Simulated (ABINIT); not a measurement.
System: NbC, space group Fm-3m (No. 225).

Input of the run:
```
ndtset 7
getwfk -1
scalecart1 3*0.9795861087
scalecart2 3*0.9864848297
scalecart3 3*0.9932883884
scalecart4 3*1.0000000000
scalecart5 3*1.0066227096
scalecart6 3*1.0131594038
scalecart7 3*1.0196128224

pp_dirpath "./"
pseudos "Nb.GGA_PBE-JTH.xml, C.GGA_PBE-JTH.xml"

acell 5.9717819488 5.9717819488 5.9717819488
rprim
     0.0000000000     0.7071067812     0.7071067812
     0.7071067812     0.0000000000     0.7071067812
     0.7071067812     0.7071067812     0.0000000000
ntypat 2
znucl 41 6
natom 2
typat 1 2
xred
     0.0000000000     0.0000000000     0.0000000000
     0.5000000000     0.5000000000     0.5000000000

ecut 20.0
pawecutdg 40.0

kptopt 1
ngkpt 10 10 10
nshiftk 1
shiftk 0.0 0.0 0.0

ixc -106131
vdw_xc 5

nband 13
occopt 3
tsmear 0.00183747

nstep 100
tolvrs 1.0e-9

iomode 3
prtwf 1
prtden 0
prteig 0
prtebands 0
enunit 2
```

Launched with:
```bash
abinit run.abi > log 2>&1
```

Computed with ABINIT 10.8.3: plane-wave DFT, no spin polarisation; energies at scaled volumes of the given cell, shape and fractions fixed, counted from the fit's minimum, third-order Birch-Murnaghan fit. Level: BLYP with D2.

k mesh 10×10×10; occupations Fermi–Dirac; smearing width 0.05 eV; potentials JTH PAW PBE v2.0; wave cutoff 544.2 eV; program settings ecut fine grid 1088.46 eV.

Predict the energy and pressure against volume. The volume takes the values 10.49, 10.71, 10.93, 11.16, 11.38, 11.60, 11.83 Å³/atom.

A third-order Birch–Murnaghan fit gives V0 = 11.61 Å³/atom, B0 = 279 GPa and B′ = 3.4. The energy is 110 meV/atom at volume 10.49 Å³/atom and 3 meV/atom at 11.83 Å³/atom; the lowest computed point is at volume 11.60 Å³/atom (0 meV/atom). The pressure falls from 33.57 GPa at volume 10.49 Å³/atom to −5.24 GPa at 11.83 Å³/atom, and changes sign near 11.60 Å³/atom.

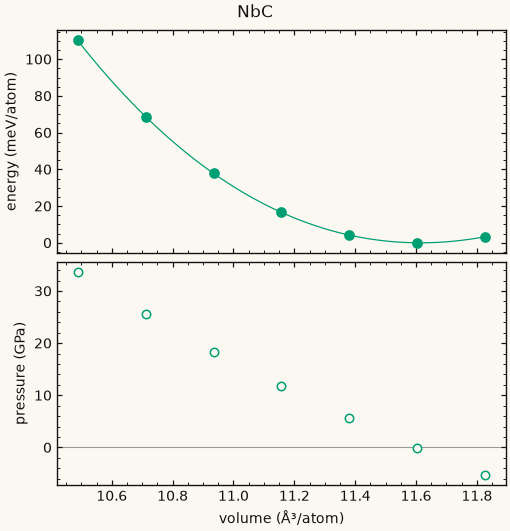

Limits of the calculation: pressures at fixed basis lie under the slope of the energies.

Run time: the BLYP+D2 equation of state behind this (2 atoms in its input) took 61 s of wall time on one thread of Intel Xeon 6975P-C (Granite Rapids). The host was shared with other jobs, which can slow a run.
